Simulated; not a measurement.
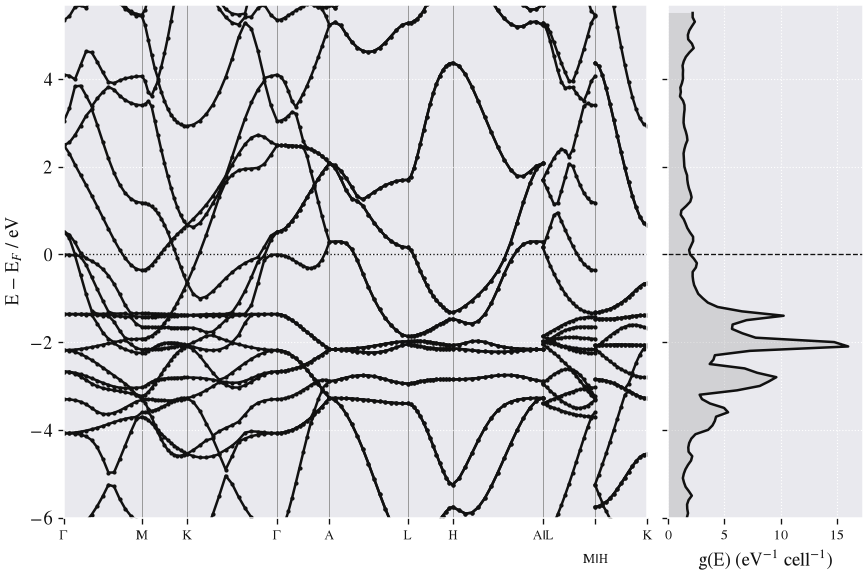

Band structure and density of states. Energies are counted from the Fermi level.

### Which system does the plot belong to?
A. CaZn2Sb2, space group P-3m1, 5 atoms in the cell; r2SCAN
B. NiSb, space group P6_3/mmc (No. 194), 4 atoms in the cell; PBEsol, no spin polarisation
C. BPO4, space group I-4 (No. 82), 6 atoms in the cell; LDA

B. A metal: 4 bands cross the Fermi level along this path. Bands cross the Fermi level on Γ–M, M–K, K–Γ, Γ–A, A–L, L–H, H–A and L–M, and not on H–K. At L the nearest levels lie 1.87 eV below and 0.16 eV above the Fermi level. A hexagonal (primitive) lattice: the path Γ–M–K–Γ–A–L–H–A|L–M|H–K runs through the special points of its Brillouin zone.

Level of theory: DFT PBEsol, scalar-relativistic, plane waves, PAW, no spin polarisation, 12×12×8 k mesh, 420 eV cutoff, Gaussian smearing of 0.1 eV.

The run has no spin polarisation, so a magnetic state may lie lower.

Run times: 3 timed runs behind this (inputs of 4 to 6 atoms) took 43 s to 1.9 min of wall time each, on 1 to 2 threads of various Arm Neoverse and Intel Xeon processors. The hosts were shared, and the program was a development build.
